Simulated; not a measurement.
```xyz
2
Lattice="4.5667 0.0000 0.0000 0.0000 4.5667 0.0000 0.0000 0.0000 4.5667" Properties=species:S:1:pos:R:3 pbc="T T T"
Cs    0.0000    0.0000    0.0000
I     2.2833    2.2833    2.2833
```

Space group Pm-3m.

Computed with an electronic-structure code, DFT PBE, scalar-relativistic, plane waves, PAW.

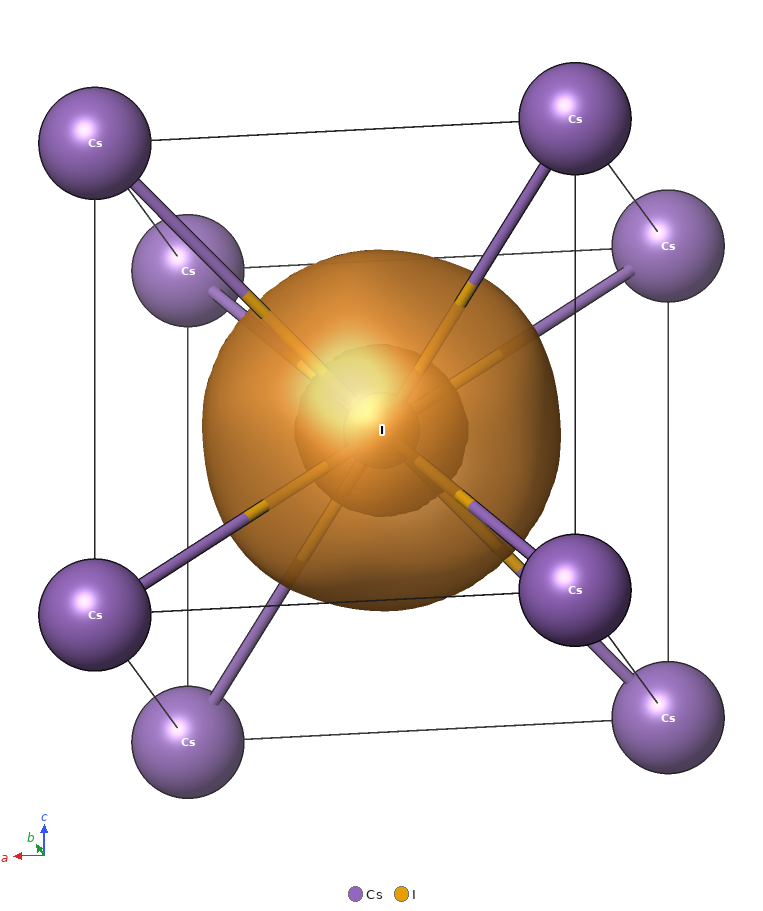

CsI. Isosurface of the ELF at 0.6 (orange), seen at an oblique angle. Core shells and regions of very low density are left out. Sticks mark near contacts.

Core electrons are frozen (PAW), and the valence fields are smoothed inside the atomic spheres.

### Where are the electrons localised?

The ELF exceeds this value in one region wrapped around I (its valence shell), counted in one cell of 2 atoms. Regions shared between cells count once.

Values along some short contacts:
Cs–I (3.95 Å): the ELF peaks at about 0.80 in the valence shell of I, 1.3 Å from its nucleus, and drops to about 0.05 between the two atoms; a largely ionic contact.

### Does the calculation give a band gap?

It is gapped, with a Kohn–Sham gap of 3.9 eV on the k-point mesh (the band edges may lie off the mesh, which would make the gap smaller).

Timing: a run of the PBE single point behind this (2 atoms in its input) needed 2.5 s of wall time on one thread of Arm Neoverse V2, with a peak memory of 0.35 GiB. The command was `dft run input.yaml --threads 1 --pin off --max-ram 2560MiB --backend cpu --events-out ev --progress --plain --runs-dir out`. The host was shared with other jobs. The program was a development build.
